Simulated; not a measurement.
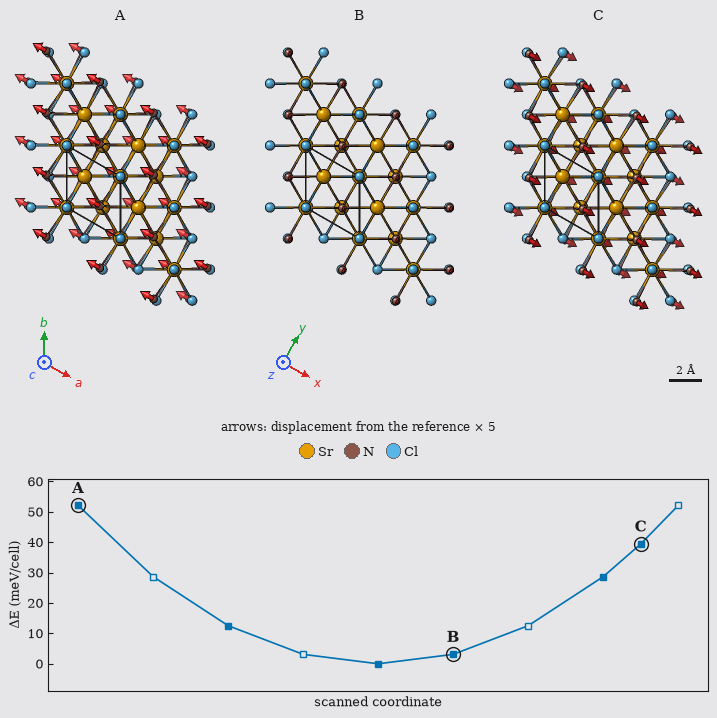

Frames of a one-coordinate scan of crystalline Sr2NCl (R-3m). Hollow markers are points alike by symmetry, not computed again. A ball-and-stick model of the conventional cell (3 times the calculation's cell), repeated 2 × 2 × 1 with one cell outlined, seen along the c axis. Red arrows: displacements from the reference. Lengths and directions refer to the drawn axes.

The calculation used DFT LDA, scalar-relativistic, plane waves, PAW. Set-up: plane-wave cutoff 420 eV; k-point mesh 12 × 12 × 12; occupations gaussian; smearing width 0.05 eV; no spin polarisation. Energies (free energies at the smearing named) are counted from the cell as listed in its source, which wasn't relaxed.

What is being scanned?

Answer. The whole N sublattice is shifted rigidly, along Cartesian [1 0 0], all else fixed. In the frames the displacement is −0.20 Å (A), 0.05 Å (B), 0.175 Å (C). Of the computed points the lowest is at the displacement 0.00 Å, 0.0 meV/cell. A fit over the points gives a curvature at zero of about 2.5 eV/Å² per cell. The well is symmetric. At the highest point the shortest interatomic distance is 2.47 Å, against 2.62 Å in the reference. The distortion takes the space group from R-3m to C2.

Timing: 6 of the runs behind this (LDA single point; inputs of 4 atoms) took 20 s to 1.7 min of wall time each (median 96 s), on one thread of Arm Neoverse V1. Launch command: `dft run input.yaml --threads 1 --pin off --max-ram 2560MiB --backend cpu --events-out ev --progress --plain --runs-dir out`. The hosts were shared, and the program was a development build.
